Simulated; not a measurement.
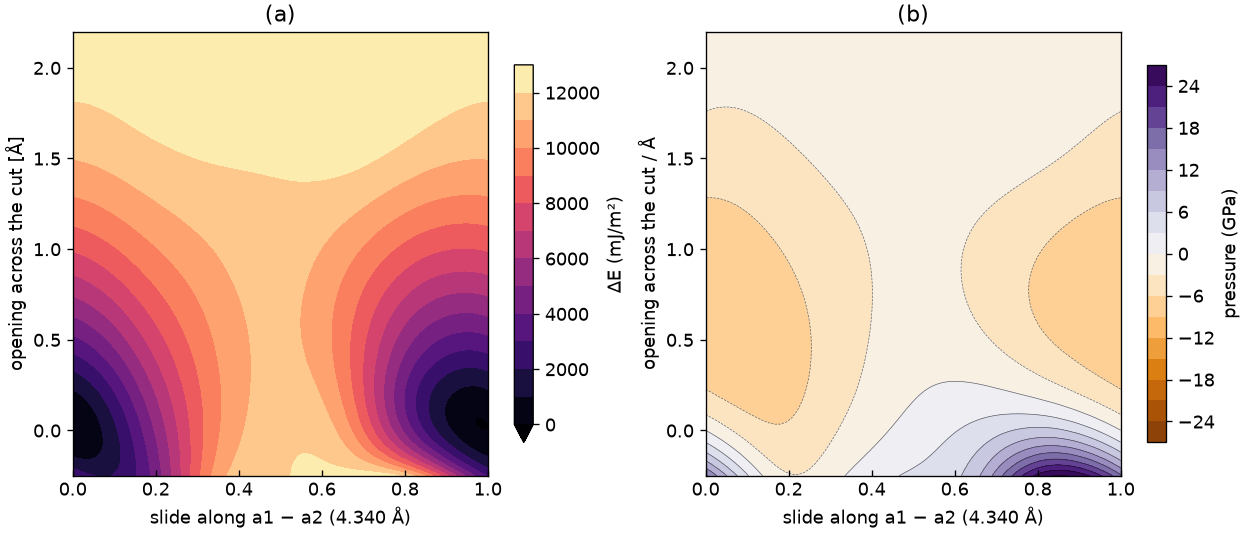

C (R-3m, No. 166; 10 atoms in the cell). Rigid slide and opening across a plane, one cut a cell; the plane is (0 1 2) of the conventional cell. Coordinates scanned: (1) slide along a1 − a2 (4.340 Å); (2) opening across the cut. Nothing is relaxed (rigid halves). The scan uses a 6 × 5 grid. Points are written as (first, second). All energies are given in mJ/m² relative to the lowest grid point. 8 points of the grid have a gap on the k-mesh. Theory: DFT PBEsol+D3(BJ), scalar-relativistic, plane waves, PAW. Settings: cutoff 520 eV, k-mesh 8×11×3 in the order of the run's cell vectors, gaussian smearing 0.05 eV, no spin polarisation.

Panel (a) is the energy and panel (b) the computed pressure on the same grid.

The picture shows filled contours. Between grid points the surface is interpolated.

How does the pressure vary over the map, and what is it at the lowest grid point?

Answer. It runs from −7.7 GPa at (0.000, 0.40 Å) to 27.0 GPa at (0.833, −0.25 Å). At the lowest grid point, (0.000, 0.00 Å), it is 0.0 GPa.

PAW datasets: the set soft_1.

Run time: the run behind this (10 atoms in its input) took 19 min on 2 threads of Arm Neoverse N1. Command: `dft run input.yaml --threads 2 --pin off --max-ram 4096MiB --backend cpu --events-out ev --progress --plain --runs-dir out`. The host was shared, so the time is rough. The program was a development build.
